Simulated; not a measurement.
**ZrS$_{2}$: geometry relaxation**

The run: geometry relaxation of ZrS$_{2}$ (P-3m1, 3 atoms in the cell). Method and program: DFT PBE+D3(BJ), scalar-relativistic, plane waves, PAW, no spin polarisation.

The structure derives from an entry of the Crystallography Open Database. It belongs to a series of runs on one base structure; here: film's bulk on the substrate's plane, third vector and atoms relaxed.

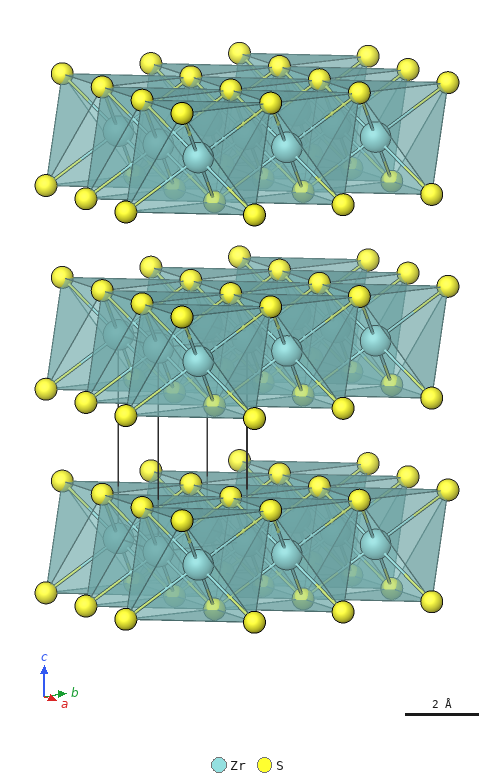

**Figure 1.** The starting structure (polyhedral view of the cell of the calculation, repeated 2 × 2 × 2, seen slightly off an axis; polyhedra are completed across the faces of the cell). An atom can appear more than once, as a periodic image.

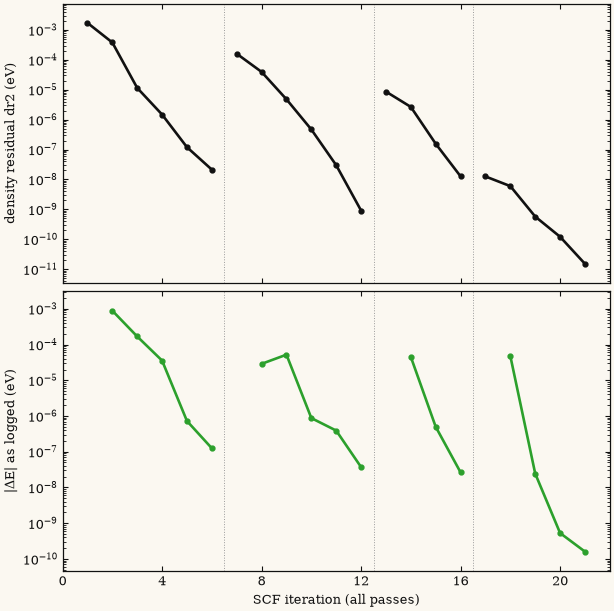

**Figure 2.** Convergence of the self-consistent field: density residual dr2 and size of the energy change against the SCF iteration. The dotted lines part the SCF passes of the relaxation: geometry steps, rejected trials and re-solves on a re-selected basis. The passes take 6, 6, 4 and 5 iterations.

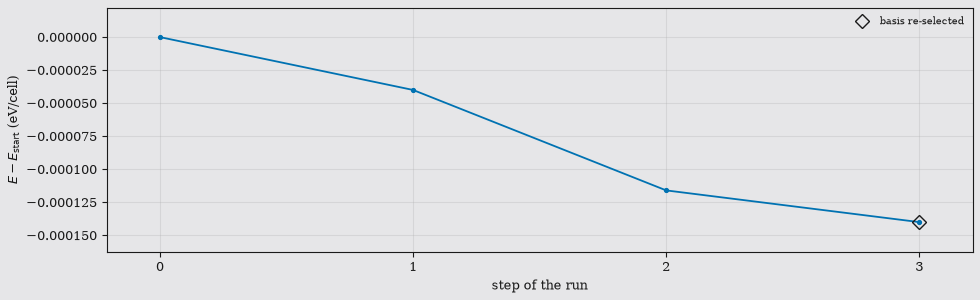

**Figure 3.** Progress of the relaxation, step by step (the first geometry is step 0 here and step 1 in the log). The energy falls by 0.1 meV per cell of the calculation in 2 geometry steps. Largest force component: 0.013 eV/Å at the start, 0.0026 eV/Å at the end. The pressure goes from −0.54 to −0.55 GPa. The largest moves relative to the cell, 0.006 Å, are those of S2 and S3. Zr stays in place. A last SCF at the same geometry on a re-selected plane-wave basis shifts the energy by next to nothing (0.0 meV per cell of the calculation). (Atoms are counted from 1 in the order of the input.)

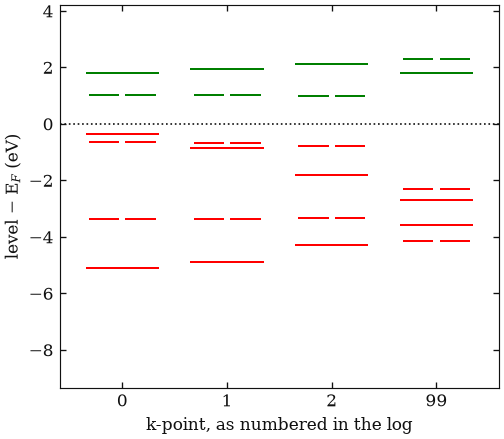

**Figure 4.** Kohn–Sham levels near the Fermi level (dotted) at the few k-points that the log prints; levels within 0.02 eV of each other stand side by side. Among these points the highest filled and lowest empty levels are 1.34 eV apart; the gap on the full mesh, 0.69 eV, has an edge at a point that isn't printed.

The input and output of the run follow.

## Input
```yaml
crystal:
  lattice:
    - [3.6542083364, 0.0, 0.0]
    - [-1.8271041682, 3.16463725, 0.0]
    - [0.0, 0.0, 5.6867034804]
  atoms:
    - { symbol: Zr, position: [0.0, 0.0, 0.0] }
    - { symbol: S, position: [0.3333333333, 0.6666666667, 0.2552453901] }
    - { symbol: S, position: [0.6666666667, 0.3333333333, 0.7447546099] }
basis:
  ecutwfc: 420
kpoints:
  mp_grid: { grid: [12, 12, 6] }
hamiltonian:
  xc: pbe
  dispersion: d3bj
scf:
  occupations: { method: gaussian, width: 0.1 }
output:
  forces: true
  stress: true
  eigenvalues: true
relax:
  adjacent_minimum: "off"
  f_tol: 0.01
  max_steps: 50
  cell: { fix: [a, b, gamma], stress_tol: 0.1 }
```

Run as:
```bash
dft run input.yaml --threads 4 --pin off --max-ram 10240MiB --backend cpu --events-out ev --progress --plain --runs-dir out
```

## Log
```
Engine: dft, aarch64-unknown-linux-gnu
Pseudopotentials: kind: paw
Pseudopotential: Zr, paw, valence charge 12, recommended cutoff 420 eV (normal), Zr.paw
Pseudopotential: S, paw, valence charge 6, recommended cutoff 420 eV (normal), S.paw
Functional definition: PBE
  parameter kappa = 0.804
  parameter beta = 0.06672455060314922
  exchange = pbe_x(kappa = kappa, mu = beta*pi^2/3)
  correlation = pbe_c(beta = beta)
Crystal: 3 atoms, lattice volume = 65.762 Å³
Basis set: ecut = 420 eV, 1255 PW (Γ), exchange–correlation on 50×50×80 points (8 copies of the dense FFT grid, shifted against one another)
Bands: 16, of which v1, the nominal top of the filled ones, is band 12 counted from 1 (11 counted from 0)
Symmetry: 12 space group operations
Space group: P-3m1 (ITA 164), of the structure as read, at distance tolerance 4.0e-5 Å
k-points: 100 of 864
Non-local potential: Zr, projectors of the file, l = 0: 3, l = 1: 2, l = 2: 2, l = 3: 2
Non-local potential: S, projectors of the file, l = 0: 2, l = 1: 2, l = 2: 2
PAW form: soft (Blöchl's): semilocal exchange-correlation on the pseudo side does not see the compensation charge
PAW one-centre angular grid: Zr, 590 points (default); XC on 64 Gauss nodes
PAW one-centre angular grid: S, 110 points (default); XC on 64 Gauss nodes
Initial density: superposition of atomic densities (neutral atoms: chi_scale 0, normalization atom), corrected by the library's trained network
Initial wavefunctions: pseudopotential atomic-orbital guess
Functional: x = pbe(κ = 0.804, μ = 0.2195149727645171), c = pbe(β = 0.06672455060314922)
SCF iter   1: F=—  HF=-5993.667888 eV  |F-HF|=—  |Δ(HF+E_count)|=         —  Δρ=1.41e-3  dr2=1.72e-3  ethr=1.77e-3  ⟨swp⟩=5.0  Hψ=8818  notcnv=0
preconditioner: auto → Resta (q_TF=auto, 2.306 Å⁻¹)  ε∞=6.5  [insulator: Δε(μ)=0.667 eV  Ē_g=7.839 eV  σ=0.100 eV  W_gap=1.00  n_scr=22 (ndim 8)  ℏωp=18.3 eV  f_vac=0.008  D(μ)=0.00/eV (n_scr^D=0)  ε∞_Penn≈6.5]
SCF iter   2: F=—  HF=-5993.667005 eV  |F-HF|=—  |Δ(HF+E_count)|=   8.84e-4  Δρ=7.39e-4  dr2=3.80e-4  ethr=7.15e-6  ⟨swp⟩=2.1  Hψ=3183  notcnv=0
SCF iter   3: F=—  HF=-5993.667172 eV  |F-HF|=—  |Δ(HF+E_count)|=   1.68e-4  Δρ=1.43e-4  dr2=1.15e-5  ethr=1.59e-6  ⟨swp⟩=2.0  Hψ=2200  notcnv=0
SCF iter   4: F=—  HF=-5993.667208 eV  |F-HF|=—  |Δ(HF+E_count)|=   3.55e-5  Δρ=3.66e-5  dr2=1.48e-6  ethr=4.77e-8  ⟨swp⟩=2.0  Hψ=2427  notcnv=0
SCF iter   5: F=—  HF=-5993.667209 eV  |F-HF|=—  |Δ(HF+E_count)|=   7.24e-7  Δρ=1.05e-5  dr2=1.20e-7  ethr=6.17e-9  ⟨swp⟩=2.0  Hψ=2199  notcnv=0
SCF iter   6: F=-5993.667209 eV  HF=-5993.667209 eV  |F-HF|=5.50e-9  |Δ(HF+E_count)|=   1.25e-7  Δρ=3.96e-6  dr2=2.13e-8  ethr=4.17e-10  ⟨swp⟩=4.0  Hψ=5224  notcnv=0
SCF 1 converged in 6 iterations: F = -5993.667209 eV  dr2 = 2.13e-8
  greatest PAW one-centre occupation: 0.995 electrons in one spin orbital (limit 2), on the Zr atom at site 0 (counted from 0), in its partial waves of l = 0
relax step   1: F+E_penalty+E_count = -5993.66720881 eV  Δ(F+E_penalty+E_count) = +0.000e0 eV  max|allowed force component| = 1.266e-2 eV/Å  Δτ_max = 0.0000 Å  P = -0.543 GPa  Ω = 65.762 Å³  fix = [a, b, gamma]  reactions: a -0.862, b -0.862 GPa  (6 SCF iters, dr2 threshold 1.00e-7 eV, accepted)
Crystal: 3 atoms, lattice volume = 66.059 Å³
Basis set: ecut = 420 eV, 1267 PW (Γ), exchange–correlation on 50×50×80 points (8 copies of the dense FFT grid, shifted against one another)
Initial density: handed on by an earlier stage of this run
Initial wavefunctions: those handed on with the density
iter 1 solved again at ethr=7.23e-7 eV; its pass at ethr=3.10e-3 eV (dr2=1.74e-4 eV) is discarded
SCF iter   1: F=—  HF=-5993.667224 eV  |F-HF|=—  |Δ(HF+E_count)|=         —  Δρ=3.86e-4  dr2=1.60e-4  ethr=7.23e-7  ⟨swp⟩=2.6  Hψ=10623  notcnv=0
preconditioner: auto → Resta (q_TF=auto, 2.305 Å⁻¹)  ε∞=6.4  [insulator: Δε(μ)=0.705 eV  Ē_g=7.844 eV  σ=0.100 eV  W_gap=1.00  n_scr=22 (ndim 8)  ℏωp=18.3 eV  f_vac=0.009  D(μ)=0.00/eV (n_scr^D=0)  ε∞_Penn≈6.4]
SCF iter   2: F=—  HF=-5993.667195 eV  |F-HF|=—  |Δ(HF+E_count)|=   2.88e-5  Δρ=2.07e-4  dr2=3.95e-5  ethr=6.66e-7  ⟨swp⟩=2.2  Hψ=2096  notcnv=0
SCF iter   3: F=—  HF=-5993.667247 eV  |F-HF|=—  |Δ(HF+E_count)|=   5.20e-5  Δρ=5.00e-5  dr2=4.79e-6  ethr=1.64e-7  ⟨swp⟩=2.1  Hψ=2280  notcnv=0
SCF iter   4: F=—  HF=-5993.667248 eV  |F-HF|=—  |Δ(HF+E_count)|=   8.74e-7  Δρ=2.20e-5  dr2=4.69e-7  ethr=2.00e-8  ⟨swp⟩=2.4  Hψ=2220  notcnv=0
SCF iter   5: F=—  HF=-5993.667249 eV  |F-HF|=—  |Δ(HF+E_count)|=   3.90e-7  Δρ=5.83e-6  dr2=2.99e-8  ethr=1.96e-9  ⟨swp⟩=2.0  Hψ=2411  notcnv=0
SCF iter   6: F=-5993.667249 eV  HF=-5993.667249 eV  |F-HF|=2.07e-9  |Δ(HF+E_count)|=   3.71e-8  Δρ=1.01e-6  dr2=9.10e-10  ethr=4.17e-11  ⟨swp⟩=4.6  Hψ=5275  notcnv=0
SCF 2 converged in 6 iterations: F = -5993.667249 eV  dr2 = 9.10e-10
relax step   2: F+E_penalty+E_count = -5993.66724878 eV  Δ(F+E_penalty+E_count) = -3.997e-5 eV  max|allowed force component| = 2.770e-2 eV/Å  Δτ_max = 0.0088 Å  P = -0.450 GPa  Ω = 66.059 Å³  energy of the carried Pulay correction = -3.172e-5 eV  fix = [a, b, gamma]  reactions: a -0.740, b -0.740 GPa  (6 SCF iters, dr2 threshold 1.00e-8 eV, accepted)
Crystal: 3 atoms, lattice volume = 65.994 Å³
iter 1 solved again at ethr=3.75e-8 eV; its pass at ethr=3.10e-3 eV (dr2=9.01e-6 eV) is discarded
SCF iter   1: F=—  HF=-5993.667280 eV  |F-HF|=—  |Δ(HF+E_count)|=         —  Δρ=1.13e-4  dr2=8.66e-6  ethr=3.75e-8  ⟨swp⟩=2.8  Hψ=10415  notcnv=0
preconditioner: auto → Resta (q_TF=auto, 2.305 Å⁻¹)  ε∞=6.4  [insulator: Δε(μ)=0.689 eV  Ē_g=7.840 eV  σ=0.100 eV  W_gap=1.00  n_scr=22 (ndim 8)  ℏωp=18.3 eV  f_vac=0.008  D(μ)=0.00/eV (n_scr^D=0)  ε∞_Penn≈6.4]
SCF iter   2: F=—  HF=-5993.667325 eV  |F-HF|=—  |Δ(HF+E_count)|=   4.49e-5  Δρ=6.06e-5  dr2=2.66e-6  ethr=3.61e-8  ⟨swp⟩=1.1  Hψ=1646  notcnv=0
SCF iter   3: F=—  HF=-5993.667325 eV  |F-HF|=—  |Δ(HF+E_count)|=   4.98e-7  Δρ=1.06e-5  dr2=1.56e-7  ethr=1.11e-8  ⟨swp⟩=2.5  Hψ=2408  notcnv=0
SCF iter   4: F=-5993.667325 eV  HF=-5993.667325 eV  |F-HF|=6.44e-9  |Δ(HF+E_count)|=   2.64e-8  Δρ=3.84e-6  dr2=1.27e-8  ethr=2.00e-10  ⟨swp⟩=4.5  Hψ=5328  notcnv=0
SCF 3 converged in 4 iterations: F = -5993.667325 eV  dr2 = 1.27e-8
relax step   3: F+E_penalty+E_count = -5993.66732464 eV  Δ(F+E_penalty+E_count) = -7.586e-5 eV  max|allowed force component| = 2.620e-3 eV/Å  Δτ_max = 0.0033 Å  P = -0.547 GPa  Ω = 65.994 Å³  energy of the carried Pulay correction = -2.481e-5 eV  fix = [a, b, gamma]  reactions: a -0.832, b -0.832 GPa  (4 SCF iters, dr2 threshold 4.80e-8 eV, accepted)
Initial wavefunctions: pseudopotential atomic-orbital guess (no wavefunctions were taken with the density)
iter 1 solved again at ethr=8.50e-8 eV; its pass at ethr=3.10e-3 eV (dr2=2.04e-5 eV) is discarded
SCF iter   1: F=—  HF=-5993.667302 eV  |F-HF|=—  |Δ(HF+E_count)|=         —  Δρ=6.00e-6  dr2=1.26e-8  ethr=8.50e-8  ⟨swp⟩=3.0  Hψ=13213  notcnv=0
preconditioner: auto → Resta (q_TF=auto, 2.305 Å⁻¹)  ε∞=6.4  [insulator: Δε(μ)=0.690 eV  Ē_g=7.840 eV  σ=0.100 eV  W_gap=1.00  n_scr=22 (ndim 8)  ℏωp=18.3 eV  f_vac=0.008  D(μ)=0.00/eV (n_scr^D=0)  ε∞_Penn≈6.4]
SCF iter   2: F=—  HF=-5993.667349 eV  |F-HF|=—  |Δ(HF+E_count)|=   4.75e-5  Δρ=3.40e-6  dr2=5.98e-9  ethr=5.25e-11  ⟨swp⟩=2.5  Hψ=2902  notcnv=0
SCF iter   3: F=—  HF=-5993.667349 eV  |F-HF|=—  |Δ(HF+E_count)|=   2.44e-8  Δρ=8.98e-7  dr2=5.74e-10  ethr=2.49e-11  ⟨swp⟩=2.0  Hψ=2239  notcnv=0
SCF iter   4: F=—  HF=-5993.667349 eV  |F-HF|=—  |Δ(HF+E_count)|=  5.30e-10  Δρ=3.69e-7  dr2=1.21e-10  ethr=2.39e-12  ⟨swp⟩=2.0  Hψ=2196  notcnv=0
SCF iter   5: F=-5993.667349 eV  HF=-5993.667349 eV  |F-HF|=3.55e-11  |Δ(HF+E_count)|=  1.60e-10  Δρ=1.80e-7  dr2=1.51e-11  ethr=1.00e-12  ⟨swp⟩=4.1  Hψ=5246  notcnv=0
SCF 4 converged in 5 iterations: F = -5993.667349 eV  dr2 = 1.51e-11
relax step   4: F+E_penalty+E_count = -5993.66734912 eV  Δ(F+E_penalty+E_count) = -2.448e-5 eV  max|allowed force component| = 2.632e-3 eV/Å  Δτ_max = 0.0000 Å  P = -0.547 GPa  Ω = 65.994 Å³  fix = [a, b, gamma]  reactions: a -0.832, b -0.832 GPa  stress off target by 2.42e-2 GPa on what of the cell is left free  SCF on the basis re-selected at this cell (its energy is not comparable with the rows above)  (5 SCF iters)
basis re-selected at this cell: Δ(F+E_penalty+E_count) = -2.448e-5 eV, ΔP = +0.000 GPa vs the last step (what re-selecting the basis moved, of the pressure what is left beyond the Pulay correction that the steps carried, after the strain that the cell walked since its last selection, with what the two solves' SCF thresholds leave and, on support functions, any second-order correction that the steps lacked; it is no measure of the basis error at this ecutwfc). This SCF's stress stands 2.42e-2 GPa from its target on what of the cell is left free (relax.cell.stress_tol is 1.00e-1 GPa) and its largest allowed force component is 2.63e-3 eV/Å (relax.f_tol is 1.00e-2 eV/Å): within both
SCF converged after 5 iterations
Free energy (F): -5993.667349 eV
Harris-Foulkes:  -5993.667349 eV  (|F-HF|=3.55e-11)
Internal energy: -5993.667349 eV  (E = F + TS)
E sigma→0 (E₀):  -5993.667349 eV
Fermi energy:    8.052222 eV
--- Per-component energies (eV) ---
  E_band       = -154.855067
  E_kinetic    = 547.285821
  E_local      = -1228.327041  (includes V_loc(G=0)·N_el)
  E_nonlocal   = 134.676044
  E_hartree    = 424.040195
  E_xc         = -357.131119
  E_vxc        = -367.336113  (∫ρ·V_xc dr)
  E_paw        = -4153.861030  (= ΣΔE_a)
  E_vpaw       = -89.234220  (= ΣTr[D̂ρ^β])
  E_aug_tail   = 0.000027  (compensation charges beyond the density's cutoff)
  E_ewald      = -1359.269444
  E_disp       = -1.080801  (pairwise vdW)
  E_smearing   = -0.000000  (= −TS)
  E_closure    = 0.000000  (closes the sum)
  Σ components = -5993.667349   (vs F -5993.667349, Δ=0.00e0)
--- Forces (eV/Å), atoms counted from 1 ---
  atom   1  Zr    -0.00000000     0.00000000     0.00000000
  atom   2  S     -0.00000000    -0.00000000     0.00263180
  atom   3  S      0.00000000     0.00000000    -0.00263180
  max |Σ_I F_I| component: 9.25e-18 eV/Å
--- Stress (GPa, compression-positive) ---
       -0.831908       0.000000       0.000000
        0.000000      -0.831908       0.000000
       -0.000000       0.000000       0.024223
  P = ⅓ Tr σ = -0.5465 GPa (-5.465 kbar)
--- Band table (eV; the first three rows and the last of 100) ---
  k-point 0: bands = ["-41.4468", "-19.5188", "-19.3615", "-19.3615", "-5.3015", "-3.6776", "2.9355", "4.6863", "4.6863", "7.4244", "7.4244", "7.7098", "9.0850", "9.0850", "9.8480", "12.3232"]
  k-point 1: bands = ["-41.4468", "-19.5191", "-19.3615", "-19.3615", "-5.2332", "-3.7930", "3.1693", "4.7008", "4.7008", "7.2098", "7.3721", "7.3721", "9.0722", "9.0722", "10.0068", "12.4476"]
  k-point 2: bands = ["-41.4468", "-19.5196", "-19.3615", "-19.3615", "-5.0574", "-4.0585", "3.7750", "4.7310", "4.7310", "6.2359", "7.2703", "7.2703", "9.0458", "9.0458", "10.1677", "12.7125"]
  k-point 99: bands = ["-41.4242", "-19.5492", "-19.5492", "-19.4507", "-3.9359", "-3.9359", "3.9036", "3.9036", "4.4791", "5.3664", "5.7324", "5.7324", "9.8643", "10.3568", "10.3568", "13.2113"]
--- Relaxed structure (3 steps of the walk, 3 accepted, 1 SCFs on fresh bases) ---
  F+E_penalty+E_count = -5993.66734912 eV   max|allowed force component| = 2.632e-3 eV/Å   (the final SCF, on the basis selected at the relaxed cell)
  cell:  # Å, volume = 65.9940 Å³
    - [3.654208336375017, -5.899544599744455e-99, 0.0]
    - [-1.8271041681875084, 3.164637250021636, 3.221295254775747e-32]
    - [0.0, 5.788515235546825e-32, 5.706731468665141]
  atoms:
    - { symbol: Zr, position: [-6.588054672526426e-36, 2.443949090799684e-150, 0.0] }
    - { symbol: S, position: [0.33333333333333326, 0.6666666666666665, 0.25426995745754455] }
    - { symbol: S, position: [0.6666666666666666, 0.33333333333333326, 0.7457300425424551] }
```

## Trajectory as extended XYZ (Å, eV, eV/Å), 4 frames, from step=1 to step=4
```
3
Lattice="3.6542 0.0000 0.0000 -1.8271 3.1646 0.0000 0.0000 0.0000 5.6867" Properties=species:S:1:pos:R:3:forces:R:3 step=1 energy=-5993.66721 pressure_GPa=-0.54
Zr    0.0000    0.0000    0.0000    0.0000   0.0000   0.0000
S     0.0000    2.1098    1.4515    0.0000   0.0000  -0.0127
S     1.8271    1.0549    4.2352    0.0000   0.0000   0.0127
3
Lattice="3.6542 0.0000 0.0000 -1.8271 3.1646 0.0000 0.0000 0.0000 5.7123" Properties=species:S:1:pos:R:3:forces:R:3 step=2 energy=-5993.66725 pressure_GPa=-0.45
Zr    0.0000    0.0000    0.0000    0.0000   0.0000   0.0000
S     0.0000    2.1098    1.4492    0.0000   0.0000   0.0277
S     1.8271    1.0549    4.2631    0.0000   0.0000  -0.0277
3
Lattice="3.6542 0.0000 0.0000 -1.8271 3.1646 0.0000 0.0000 0.0000 5.7067" Properties=species:S:1:pos:R:3:forces:R:3 step=3 energy=-5993.66733 pressure_GPa=-0.55
Zr    0.0000    0.0000    0.0000    0.0000   0.0000   0.0000
S     0.0000    2.1098    1.4510    0.0000   0.0000   0.0026
S     1.8271    1.0549    4.2557    0.0000   0.0000  -0.0026
3
Lattice="3.6542 0.0000 0.0000 -1.8271 3.1646 0.0000 0.0000 0.0000 5.7067" Properties=species:S:1:pos:R:3:forces:R:3 step=4 energy=-5993.66735 pressure_GPa=-0.55
Zr    0.0000    0.0000    0.0000    0.0000   0.0000   0.0000
S     0.0000    2.1098    1.4510    0.0000   0.0000   0.0026
S     1.8271    1.0549    4.2557    0.0000   0.0000  -0.0026
```

## Summary

| quantity | value |
| --- | --- |
| outcome | converged |
| space group (tolerance 0.01 Å) | P-3m1 (164) |
| electrons treated | 24 |
| free energy | −5993.6673 eV |
| Fermi energy | 8.052 eV |
| gap on the k-point mesh | 0.69 eV |
| pressure | −0.55 GPa |
| final volume | 65.99 Å³ |
| largest force (length of the vector) at the end | 0.003 eV/Å |
| final cell | a = 3.654 Å, b = 3.654 Å, c = 5.707 Å, α = 90.00°, β = 90.00°, γ = 120.00° |
| hardware | 4 threads of Arm Neoverse V1, 24 GiB of memory available, shared host |
| wall time | 6.3 s (CPU time 23 s) |
| peak memory | 0.44 GiB |
